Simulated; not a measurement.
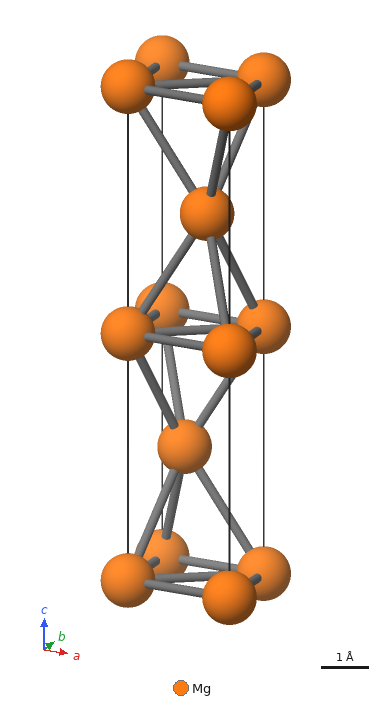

Crystal structure, ball-and-stick style, seen slightly off an axis. The edges of the conventional unit cell are marked.

What is the cell content?

4 (magnesium), counting shared atoms by their share.

Lattice type?

Primitive hexagonal.

Which known structure type is this?

Double hexagonal close-packed (α-La type).

What extended units do the bonds make?

The bonds build a three-dimensional framework.

The model was built from a structure listed in the Materials Project. The cell was then strained or its atoms displaced on purpose. It was the input of a calculation with the program.

Time and hardware: the PBEsol single point behind this (4 atoms in its input) took 16 s (wall time) on one thread (processor not recorded). The program was a development build.
